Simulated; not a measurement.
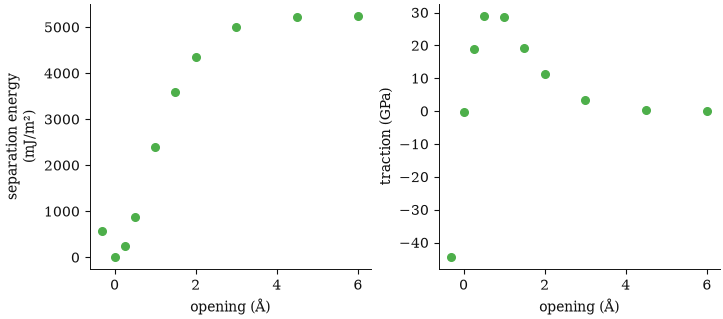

Method: rigid opening of a crystal across a plane by lengthening cell vector c along the normal, one cut a cell, unrelaxed, by plane-wave density functional theory with PAW datasets, free energies less that of the undisturbed cell; scalar-relativistic. Level: r2SCAN, no spin polarisation.

wave cutoff 500 eV; k mesh 22×22×7; occupations Gaussian; smearing width 0.15 eV; k shift (0, 0, 0) (mesh steps); start relaxed; height of the cut 0 (fraction of cell vector c).

Starting cell:
```
CELL_PARAMETERS angstrom
-1.65229 1.65229 -1.65229
-1.65229 -1.65229 1.65229
0.00000 6.60915 6.60915
ATOMIC_POSITIONS crystal
Ta 0.00000 0.00000 0.87500
Ta 0.50000 0.50000 0.12500
Ta 0.00000 0.00000 0.37500
Ta 0.50000 0.50000 0.62500
```

Caption: Separation energy and traction against opening for Ta, space group Im-3m (No. 229).

The energy levels off at about 5240 mJ/m², the work of separating the two rigid halves, or 2620 mJ/m² for each new face on average. The energy rises on both sides of the starting structure, which is therefore the lowest of these points. The separation energy is 575.5 mJ/m² at opening −0.30 Å and 5244.5 mJ/m² at 6.00 Å; the lowest computed point is at opening 0.00 Å (0.0 mJ/m²). The traction goes from −44.49 GPa at opening −0.30 Å to 0.04 GPa at 6.00 Å, not monotonically, with a high of 28.99 GPa at 0.50 Å. The greatest sampled traction is 29 GPa.

Cost: 10 of the runs behind this (r2SCAN single point; inputs of 4 atoms) took 22 to 38 s of wall time each (median 31 s), on 2 threads of AMD EPYC 9R45 (Zen 5). Launch command: `dft run input.yaml --threads 2 --pin off --max-ram 5120MiB --backend cpu --events-out ev --progress --plain --runs-dir out`. The hosts were shared with other jobs. The program was a development build.
